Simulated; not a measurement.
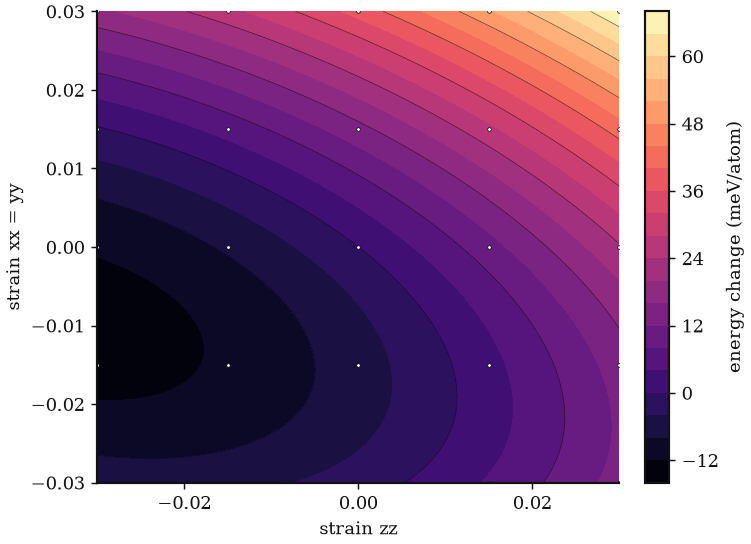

The plot gives the computed map of the energy change over strain zz and strain xx = yy.

Method: biaxial strain in the xy plane and strain along z of a crystal, fractional coordinates fixed, by plane-wave density functional theory with PAW datasets, free energies less that of the undisturbed cell, pressure positive in compression. Level: PBEsol, no spin polarisation.

For which of these solids was it computed?
A. Sc, P6_3/mmc (No. 194), 25.0 Å³/atom
B. Bi, R-3m (No. 166), 35.4 Å³/atom
C. Nb, Im-3m (No. 229), 18.4 Å³/atom

A, Sc: energy change from −13.36 meV/atom to 67.84 meV/atom. The others give: Nb, energy change from −25 meV/atom to 154 meV/atom; Bi, energy change from −0.35 meV/atom to 49.89 meV/atom.

For Bi, limits of the calculation: reference crystal is not relaxed.

For Nb, limits of the calculation: reference crystal is not relaxed.

For Sc, limits of the calculation: reference crystal is not relaxed.

Cost: 74 of the runs behind this (PBEsol single point) needed 3 to 20 s of wall time each (median 10 s), on one thread of various Arm Neoverse processors. The hosts were shared, so the times are rough. The program was a development build.
